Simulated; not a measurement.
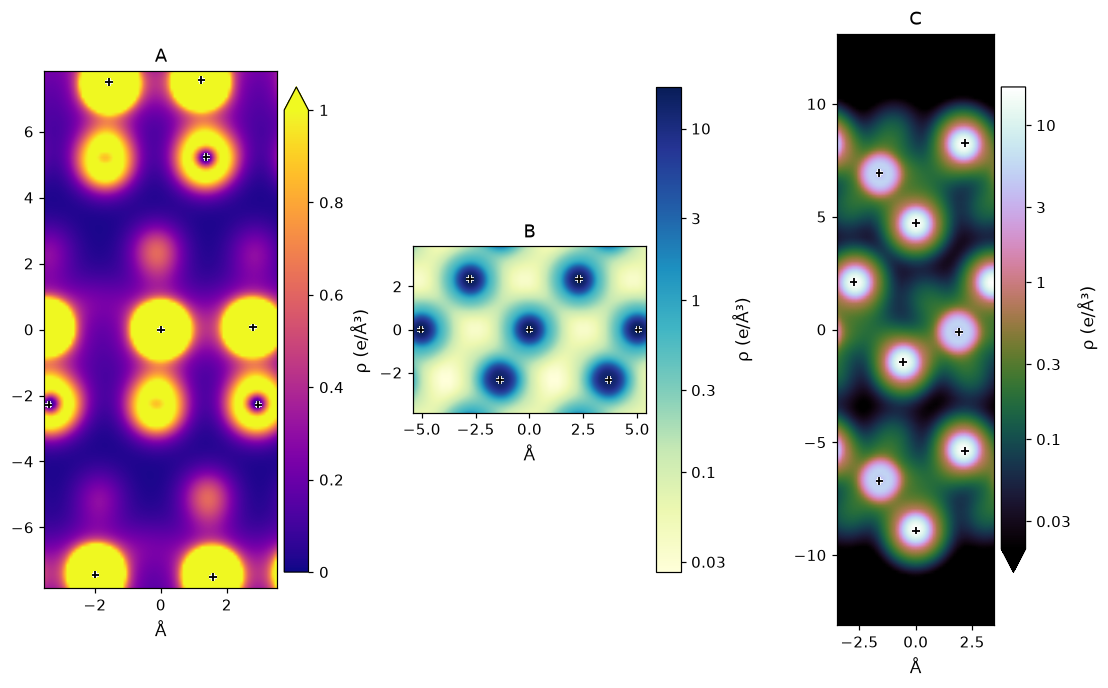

The valence electron density of 3 systems, each on a plane through atoms (crosses mark nuclei in the plane).

The calculation used DFT PBE+D3(BJ), scalar-relativistic, plane waves, PAW.

System 1: ReS₂, the (011̄) plane of the calculation cell. Space group P-1; a structure from a database of computed crystals, not necessarily the ambient phase; computed without spin polarisation.

```cif
data_structure
_symmetry_space_group_name_H-M 'P 1'
_symmetry_Int_Tables_number 1
_cell_length_a 6.3558
_cell_length_b 6.4579
_cell_length_c 12.4222
_cell_angle_alpha 75.927
_cell_angle_beta 89.553
_cell_angle_gamma 61.173
_cell_volume 429.67
loop_
_atom_site_label
_atom_site_type_symbol
_atom_site_fract_x
_atom_site_fract_y
_atom_site_fract_z
_atom_site_occupancy
Re1 Re 0.18822 0.06442 0.24628 1
Re2 Re 0.31173 0.43571 0.25383 1
Re3 Re 0.76146 0.03650 0.24890 1
Re4 Re 0.68827 0.56429 0.74617 1
Re5 Re 0.81178 0.93558 0.75372 1
Re6 Re 0.26151 0.53636 0.74879 1
Re7 Re 0.73849 0.46364 0.25121 1
Re8 Re 0.23854 0.96350 0.75110 1
S1 S 0.90490 0.71458 0.15014 1
S2 S 0.60236 0.77802 0.88123 1
S3 S 0.36433 0.75331 0.13681 1
S4 S 0.14396 0.72203 0.89590 1
S5 S 0.35609 0.77784 0.60399 1
S6 S 0.13562 0.74684 0.36330 1
S7 S 0.63567 0.24669 0.86319 1
S8 S 0.86438 0.25316 0.63670 1
S9 S 0.10232 0.27815 0.38133 1
S10 S 0.59506 0.78555 0.34997 1
S11 S 0.09510 0.28542 0.84986 1
S12 S 0.40494 0.21445 0.65003 1
S13 S 0.85604 0.27797 0.10410 1
S14 S 0.64391 0.22216 0.39601 1
S15 S 0.39764 0.22198 0.11877 1
S16 S 0.89768 0.72185 0.61867 1
```

System 2: Te₂W (slab), the (100) plane of the calculation cell, a cut from vacuum to vacuum. 

```cif
data_structure
_symmetry_space_group_name_H-M 'P 1'
_symmetry_Int_Tables_number 1
_cell_length_a 3.4833
_cell_length_b 6.2643
_cell_length_c 32.8275
_cell_angle_alpha 90.000
_cell_angle_beta 90.000
_cell_angle_gamma 90.000
_cell_volume 716.31
loop_
_atom_site_label
_atom_site_type_symbol
_atom_site_fract_x
_atom_site_fract_y
_atom_site_fract_z
_atom_site_occupancy
Te1 Te 0.00000 0.79765 0.22847 1
Te2 Te 0.50000 0.29120 0.24822 1
W1 W 0.50000 0.89593 0.28897 1
W2 W 0.00000 0.54037 0.29567 1
Te3 Te 0.00000 0.14488 0.33632 1
Te4 Te 0.50000 0.64183 0.35618 1
Te5 Te 0.50000 0.20235 0.43614 1
Te6 Te 0.00000 0.70880 0.45590 1
W3 W 0.00000 0.10407 0.49664 1
W4 W 0.50000 0.45963 0.50334 1
Te7 Te 0.50000 0.85512 0.54400 1
Te8 Te 0.00000 0.35817 0.56386 1
Te9 Te 0.00000 0.79765 0.64382 1
Te10 Te 0.50000 0.29120 0.66357 1
W5 W 0.50000 0.89593 0.70432 1
W6 W 0.00000 0.54037 0.71102 1
Te11 Te 0.00000 0.14488 0.75167 1
Te12 Te 0.50000 0.64183 0.77153 1
```

System 3: Te₂Pd, the (110) plane of the conventional cell. Space group P-3m1.

Question: Which map belongs to which system?

Answer: Panel A is system 1, ReS₂: the plane holds Re and S. Re–S (2.35 Å): ρ is about 0.69 e/Å³ halfway. Panel B is system 3, Te₂Pd: the plane holds Te and Pd. Te–Pd (2.71 Å): ρ at the midpoint is about 0.41 e/Å³. Panel C is system 2, Te₂W: the plane holds Te and W. Te–W (2.73 Å): ρ at the midpoint is about 0.44 e/Å³.

Wall time of the runs: PBE+D3(BJ) cell relaxation (2 runs, 3 to 24 atoms), 62 s to 8.2 min each on 1 to 2 threads; PBE+D3(BJ) single point (18 atoms), 5.4 min on 2 threads. They ran on Arm Neoverse V1 or Intel Xeon Platinum 8488C (Sapphire Rapids). Launch command of the longest: `dft run input.yaml --threads 2 --pin off --max-ram 5120MiB --backend cpu --events-out ev --progress --plain --runs-dir out`. The times give a sense of scale, and aren't a controlled comparison. The hosts were shared, so the times are rough. The program was a development build.
